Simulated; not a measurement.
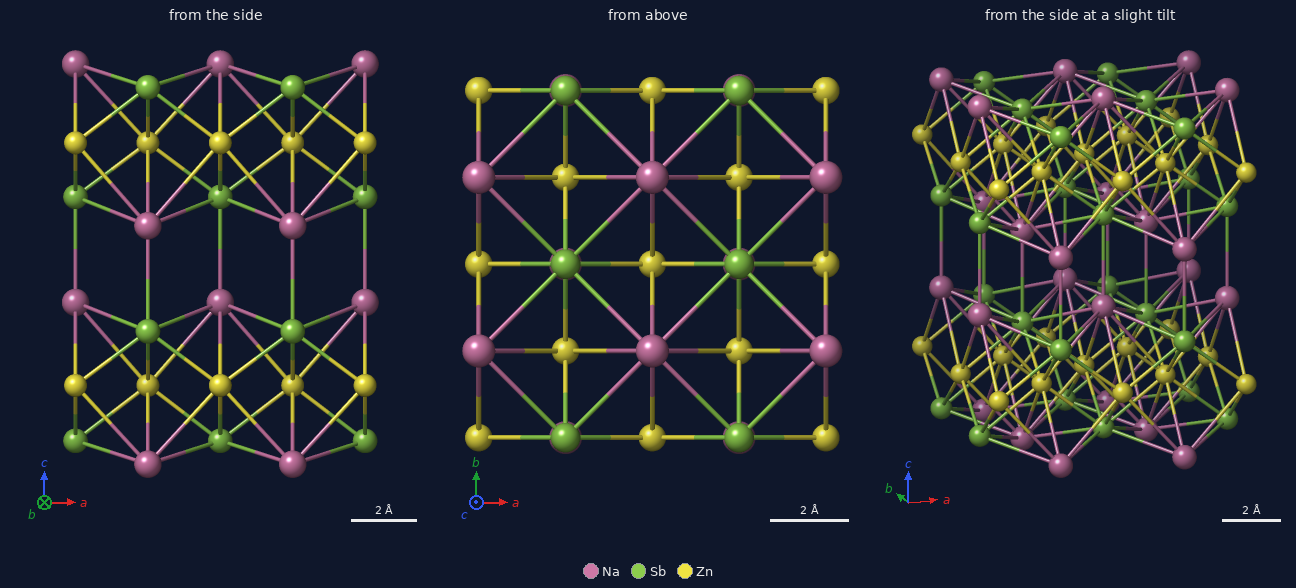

A ball-and-stick picture of a periodic slab, seen from the side, from above and from the side at a slight tilt. The surface normal points up in side views; the vacuum is left out. 2×2 cells are drawn in the plane, with atoms at the edges repeated.

The cell holds 4 Na, 4 Zn, 4 Sb. The slab was cut from bulk NaZnSb (P4/nmm).

**Which atoms form the outer planes?**

The top face ends in Na, the bottom face in Na. The two faces are alike.

**How far apart are the outermost atoms along the normal?**

About 12 Å from the lowest to the highest atom.

**Go down through the slab and list the planes.**

Ten planes: Na / Sb / Zn / Sb / Na / Na / Sb / Zn / Sb / Na.

**Name the surface by its Miller indices.**

(0 0 1).

The starting point was a structure based on an entry of the Crystallography Open Database, from which, or from its relaxed cell, a slab was cut. The atoms were relaxed in a fixed cell with DFT PBE, scalar-relativistic, plane waves, PAW.

Run time: the PBE relaxation behind this (12 atoms in its input) took 3.7 min of wall time on one thread (processor not recorded). The program was a development build.
